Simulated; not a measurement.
**W3N4: density, localisation and related maps**

The calculation's input:

```
crystal:
  lattice:
    - [4.1318140027, 0.0, 0.0]
    - [0.0, 4.1318140027, 0.0]
    - [0.0, 0.0, 4.2667303783]
  atoms:
    - { symbol: W, position: [0.5, 0.5, 0.0] }
    - { symbol: W, position: [0.0, 0.5, 0.5] }
    - { symbol: W, position: [0.5, 0.0, 0.5] }
    - { symbol: "N", position: [0.5, 0.5, 0.5] }
    - { symbol: "N", position: [0.5, 0.0, 0.0] }
    - { symbol: "N", position: [0.0, 0.5, 0.0] }
    - { symbol: "N", position: [0.0, 0.0, 0.5] }
basis:
  ecutwfc: 420
kpoints:
  mp_grid: { grid: [8, 8, 8] }
hamiltonian:
  xc: pbe
scf:
  occupations: { method: gaussian, width: 0.1 }
output:
  forces: true
  stress: true
  eigenvalues: true
  write_density: true
  write_potential: true
  elf: true
  volumetric_format: npy
relax:
  adjacent_minimum: "off"
  f_tol: 0.008
  max_steps: 40
  cell: { stress_tol: 0.015, fix: [a, b, gamma] }
```

Launched as:

```sh
dft run input.yaml --threads 2 --pin off --max-ram 5120MiB --backend cpu --events-out ev --progress --plain --runs-dir out
```

Below, planes, directions and counts refer to the conventional cell (a = 4.13 Å, b = 4.13 Å, c = 4.27 Å, α = 90.00°, β = 90.00°, γ = 90.00°).

Space group P4/mmm; changed on purpose from its base cell (biaxial strain in the a-b plane, c and atoms relaxed: -2.0 %); computed pressure about 11 GPa in this cell.

Method: DFT PBE, scalar-relativistic, plane waves, PAW.

Core electrons are frozen (PAW), and the valence fields are smoothed inside the atomic spheres.

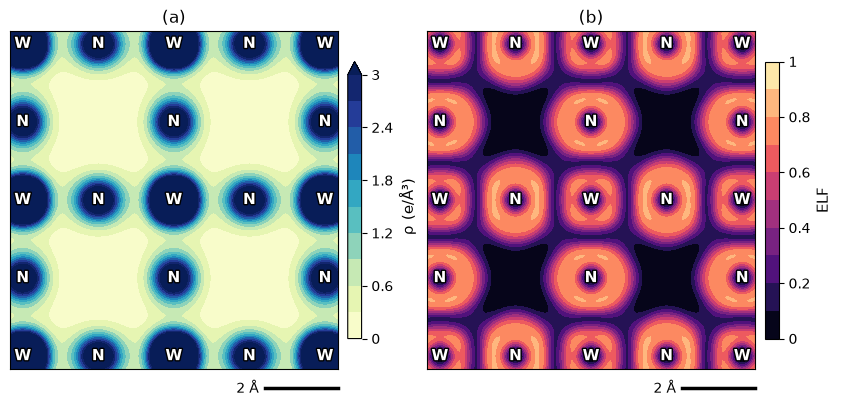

Figure 1. (a) valence electron density; (b) electron localisation function on the (100) plane of the conventional cell.

Question: Interpret the plot.

Answer:
- The section cuts through W and N sites.
- W–N (2.07 Å): ρ is about 0.77 e/Å³ halfway; the ELF peaks at about 0.80 in the valence shell of N, 0.6 Å from its nucleus, and is about 0.20 at the midpoint.
- W–N (2.13 Å): the density is about 0.66 e/Å³ at the midpoint; the ELF peaks at about 0.80 in the valence shell of N, 0.6 Å from its nucleus, and is about 0.20 at the midpoint.
- Between the atoms the lowest density in this plane is 0.02 e/Å³.
- The features right at W lie inside the PAW spheres, where the map follows smoothed inner orbitals and isn't to be read closely.

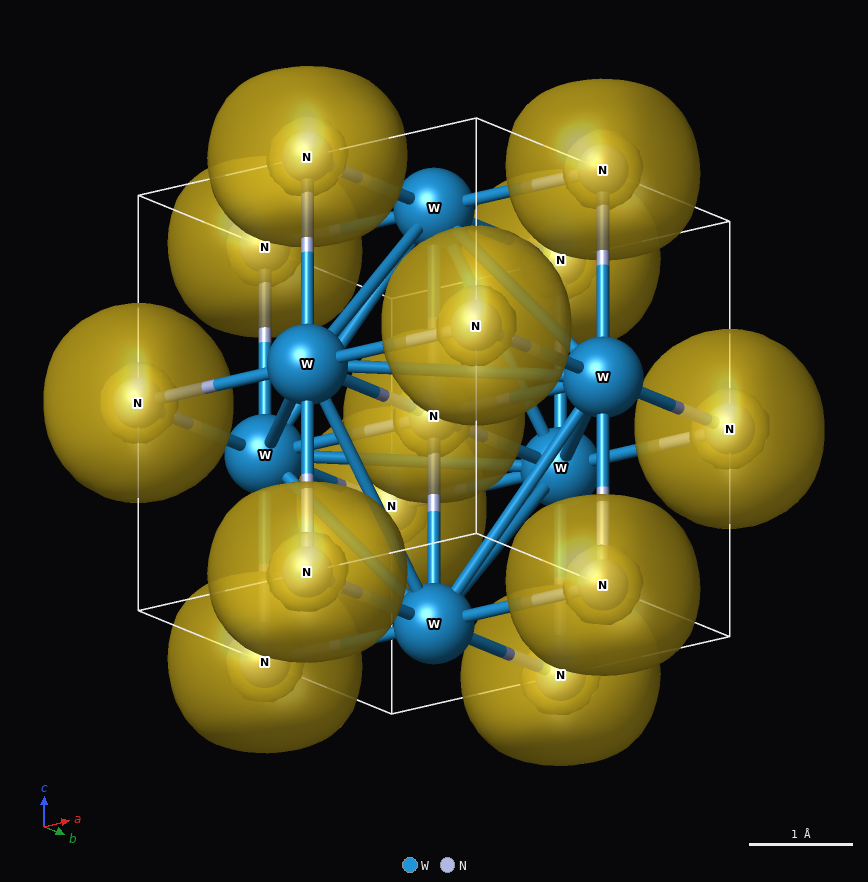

Figure 2. Isosurface of the ELF at 0.6 (yellow), seen at an oblique angle. Only the valence region is drawn (cores and ρ < 0.01 e/Å³ removed). Sticks mark near contacts.

Question: Identify the bonds, lone pairs and shells in this picture.

Answer: The ELF exceeds this value in four regions wrapped around N (the valence shell of each), counted in one cell of 7 atoms. Any copies at cell faces, edges or corners count once. Profiles from the grid: W–W (2.92 Å): the ELF is about 0.25 at the midpoint; no localised pair shows between them.

Question: Does the calculation give a band gap?

Answer: It has no gap at the Fermi level in this calculation; for some compounds with open d or f shells that is a failure of the functional, or of the magnetic order tried, and not a property.

The PBE cell relaxation behind this (7 atoms in its input) needed 42 s of wall time on 2 threads of Intel Xeon Platinum 8259CL (Skylake/Cascade Lake), with a peak memory of 0.5 GiB. The host was shared, and the program was a development build.
